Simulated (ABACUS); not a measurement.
BaMn2As2: single-point calculation (part 2 of 3)

Continued. System: BaMn2As2 (I4/mmm, 5 atoms in the cell). Method: Kohn-Sham DFT of a periodic cell, PBEsol, PseudoDojo NC SR 0.4.1 PBEsol standard, spin-polarised (ABACUS 3.10.1); cutoff 1319.75 eV, 9×9×9 k-mesh, fermi-dirac of 0.05 eV, collinear spins. The structure derives from a Materials Project entry.

Geometry of the input (Å; fractional positions):
```
-2.1318  2.1318  6.6905
2.1318  -2.1318  6.6905
2.1318  2.1318  -6.6905
Ba 0.0000  0.0000  0.0000
As 0.3619  0.3619  0.0000
As 0.6381  0.6381  -0.0000
Mn 0.2500  0.7500  0.5000
Mn 0.7500  0.2500  0.5000
```

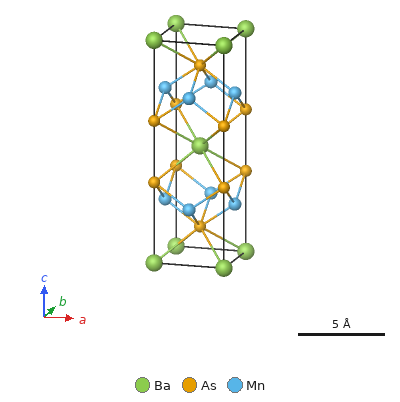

**Figure 1.** The structure as given in the input (ball-and-stick view of the cell 2 times as large as that of the calculation, set on its symmetry axes, seen slightly off an axis). An atom can appear more than once, as a periodic image.

**The program's output, continued**
```
 number of pseudo atomic orbitals for Ba is 3
WARNING: norm of atomic wavefunction # 2 of atomic type Ba is 0.999994, renormalized
WARNING: norm of atomic wavefunction # 3 of atomic type Ba is 0.950193, renormalized

 number of pseudo atomic orbitals for As is 3
WARNING: norm of atomic wavefunction # 2 of atomic type As is 0.99998, renormalized
WARNING: norm of atomic wavefunction # 3 of atomic type As is 0.998504, renormalized

 number of pseudo atomic orbitals for Mn is 4
WARNING: norm of atomic wavefunction # 3 of atomic type Mn is 0.999957, renormalized
WARNING: norm of atomic wavefunction # 4 of atomic type Mn is 0.995913, renormalized

 -------------------------------------------
 SELF-CONSISTENT
 -------------------------------------------

                                 init_chg = atomic

 PW ALGORITHM --------------- ION=   1  ELEC=   1--------------------------------

 Notice: Threshold on eigenvalues was too large.
 hsover_error=0.7 > DRHO=0.562127
 Origin diag ethr = 0.01
 New diag ethr = 0.000803038
          total magnetism (Bohr mag/cell) = 7.06752
       absolute magnetism (Bohr mag/cell) = 7.33064
                        nelec for spin up = 38.5338
                      nelec for spin down = 31.4662

 Density error is 0.558866194677
                          Error Threshold = 0.000803038360898
----------------------------------------------------------
     Energy           Rydberg                 eV
----------------------------------------------------------
 E_KohnSham     -915.0909729666      -12450.4514207101
 E_Harris       -899.7846914133      -12242.1987763928
 E_Fermi        0.6992319055         9.5135381378
----------------------------------------------------------

 PW ALGORITHM --------------- ION=   1  ELEC=   2--------------------------------
          total magnetism (Bohr mag/cell) = 7.72574722076
       absolute magnetism (Bohr mag/cell) = 8.05487505515
                        nelec for spin up = 38.8628736104
                      nelec for spin down = 31.1371263896

 Density error is 0.415514253918
                          Error Threshold = 0.00079838027811
----------------------------------------------------------
     Energy           Rydberg                 eV
----------------------------------------------------------
 E_KohnSham     -915.1670395687      -12451.4863599258
 E_Harris       -927.0585402846      -12613.2785274329
 E_Fermi        0.7867379439         10.7041188696
----------------------------------------------------------

 PW ALGORITHM --------------- ION=   1  ELEC=   3--------------------------------
          total magnetism (Bohr mag/cell) = 7.68867088787
       absolute magnetism (Bohr mag/cell) = 8.05693563446
                        nelec for spin up = 38.8443354439
                      nelec for spin down = 31.1556645561

 Density error is 0.0218988794497
                          Error Threshold = 0.000593591791312
----------------------------------------------------------
     Energy           Rydberg                 eV
----------------------------------------------------------
 E_KohnSham     -915.2069112381      -12452.0288418178
 E_Harris       -913.9116058230      -12434.4053075222
 E_Fermi        0.7479455061         10.1763206766
----------------------------------------------------------

 PW ALGORITHM --------------- ION=   1  ELEC=   4--------------------------------
          total magnetism (Bohr mag/cell) = 7.95731648232
       absolute magnetism (Bohr mag/cell) = 8.29084387995
                        nelec for spin up = 38.9786582412
                      nelec for spin down = 31.0213417588

 Density error is 0.00458514417953
                          Error Threshold = 3.12841134995e-05
----------------------------------------------------------
     Energy           Rydberg                 eV
----------------------------------------------------------
 E_KohnSham     -915.2092645868      -12452.0608607705
 E_Harris       -915.5928238506      -12457.2794522780
 E_Fermi        0.7553013097         10.2764015193
----------------------------------------------------------

 PW ALGORITHM --------------- ION=   1  ELEC=   5--------------------------------
          total magnetism (Bohr mag/cell) = 8.04003997092
       absolute magnetism (Bohr mag/cell) = 8.37839699833
                        nelec for spin up = 39.0200199855
                      nelec for spin down = 30.9799800145

 Density error is 0.000762706859837
                          Error Threshold = 6.55020597076e-06
----------------------------------------------------------
     Energy           Rydberg                 eV
----------------------------------------------------------
 E_KohnSham     -915.2097943773      -12452.0680689391
 E_Harris       -915.4196870384      -12454.9238050986
 E_Fermi        0.7561292903         10.2876667733
----------------------------------------------------------

 PW ALGORITHM --------------- ION=   1  ELEC=   6--------------------------------
          total magnetism (Bohr mag/cell) = 7.92272258165
       absolute magnetism (Bohr mag/cell) = 8.28431067815
                        nelec for spin up = 38.9613612908
                      nelec for spin down = 31.0386387092

 Density error is 0.000391214473575
                          Error Threshold = 1.08958122834e-06
----------------------------------------------------------
     Energy           Rydberg                 eV
----------------------------------------------------------
 E_KohnSham     -915.2099824782      -12452.0706281835
 E_Harris       -914.9394769119      -12448.3902111412
 E_Fermi        0.7546024962         10.2668936732
----------------------------------------------------------

 PW ALGORITHM --------------- ION=   1  ELEC=   7--------------------------------
          total magnetism (Bohr mag/cell) = 7.93717140106
       absolute magnetism (Bohr mag/cell) = 8.29525325084
                        nelec for spin up = 38.9685857005
                      nelec for spin down = 31.0314142995

 Density error is 2.29529274328e-05
                          Error Threshold = 5.58877819392e-07
----------------------------------------------------------
     Energy           Rydberg                 eV
----------------------------------------------------------
 E_KohnSham     -915.2100150353      -12452.0710711455
 E_Harris       -915.2272310766      -12452.3053074045
 E_Fermi        0.7555899709         10.2803289555
----------------------------------------------------------

 PW ALGORITHM --------------- ION=   1  ELEC=   8--------------------------------
          total magnetism (Bohr mag/cell) = 7.95410847331
       absolute magnetism (Bohr mag/cell) = 8.31051735886
                        nelec for spin up = 38.9770542367
                      nelec for spin down = 31.0229457633

 Density error is 1.99446905969e-05
                          Error Threshold = 3.27898963326e-08
----------------------------------------------------------
     Energy           Rydberg                 eV
----------------------------------------------------------
 E_KohnSham     -915.2100191216      -12452.0711267433
 E_Harris       -915.2829817863      -12453.0638347241
 E_Fermi        0.7558708612         10.2841506647
----------------------------------------------------------

 PW ALGORITHM --------------- ION=   1  ELEC=   9--------------------------------
          total magnetism (Bohr mag/cell) = 7.95045376154
       absolute magnetism (Bohr mag/cell) = 8.30720963653
                        nelec for spin up = 38.9752268808
                      nelec for spin down = 31.0247731192

 Density error is 1.69802841591e-06
                          Error Threshold = 2.84924151385e-08
----------------------------------------------------------
     Energy           Rydberg                 eV
----------------------------------------------------------
 E_KohnSham     -915.2100211429      -12452.0711542443
 E_Harris       -915.1810604717      -12451.6771240975
 E_Fermi        0.7556215717         10.2807589064
----------------------------------------------------------

 PW ALGORITHM --------------- ION=   1  ELEC=  10--------------------------------
          total magnetism (Bohr mag/cell) = 7.95161686279
       absolute magnetism (Bohr mag/cell) = 8.30773459987
                        nelec for spin up = 38.9758084314
                      nelec for spin down = 31.0241915686

 Density error is 1.92018151346e-07
                          Error Threshold = 2.42575487988e-09
----------------------------------------------------------
     Energy           Rydberg                 eV
----------------------------------------------------------
 E_KohnSham     -915.2100214330      -12452.0711581913
 E_Harris       -915.2033021645      -12451.9797378524
 E_Fermi        0.7556932630         10.2817343171
----------------------------------------------------------

 PW ALGORITHM --------------- ION=   1  ELEC=  11--------------------------------
          total magnetism (Bohr mag/cell) = 7.95142637058
       absolute magnetism (Bohr mag/cell) = 8.30786465125
                        nelec for spin up = 38.9757131853
                      nelec for spin down = 31.0242868147

 Density error is 1.11163496296e-08
                          Error Threshold = 2.74311644781e-10
----------------------------------------------------------
     Energy           Rydberg                 eV
----------------------------------------------------------
 E_KohnSham     -915.2100214776      -12452.0711587983
 E_Harris       -915.2099491361      -12452.0701745413
 E_Fermi        0.7557050386         10.2818945319
----------------------------------------------------------

 PW ALGORITHM --------------- ION=   1  ELEC=  12--------------------------------
          total magnetism (Bohr mag/cell) = 7.95169079697
       absolute magnetism (Bohr mag/cell) = 8.3079867739
                        nelec for spin up = 38.9758453985
                      nelec for spin down = 31.0241546015

 Density error is 4.09179970117e-09
                          Error Threshold = 1.58804994709e-11
----------------------------------------------------------
     Energy           Rydberg                 eV
----------------------------------------------------------
 E_KohnSham     -915.2100214824      -12452.0711588634
 E_KS(sigma->0) -915.2085638389      -12452.0513266062
 E_Harris       -915.2103659025      -12452.0758449382
 E_band         -81.5886427773       -1110.0704338573
 E_one_elec     -601.7116744345      -8186.7073254296
 E_Hartree      329.4463497558       4482.3475419795
 E_xc           -179.9535200815      -2448.3932482653
 E_Ewald        -462.9882614353      -6299.2784626335
 E_entropy(-TS) -0.0029152870        -0.0396645145
 E_descf        0.0000000000         0.0000000000
 E_exx          0.0000000000         0.0000000000
 E_Fermi        0.7557083073         10.2819390057
----------------------------------------------------------

 charge density convergence is achieved
 final etot is -12452.071159 eV
 EFERMI = 10.281939006 eV
```

Timing: a run of the PBEsol single point behind this (5 atoms in its input) took 18 min of wall time on 4 MPI ranks of Intel Xeon 6975P-C (Granite Rapids). Command: `OMP_NUM_THREADS=1 mpirun -np 4 abacus > log`. The host was shared with other jobs.
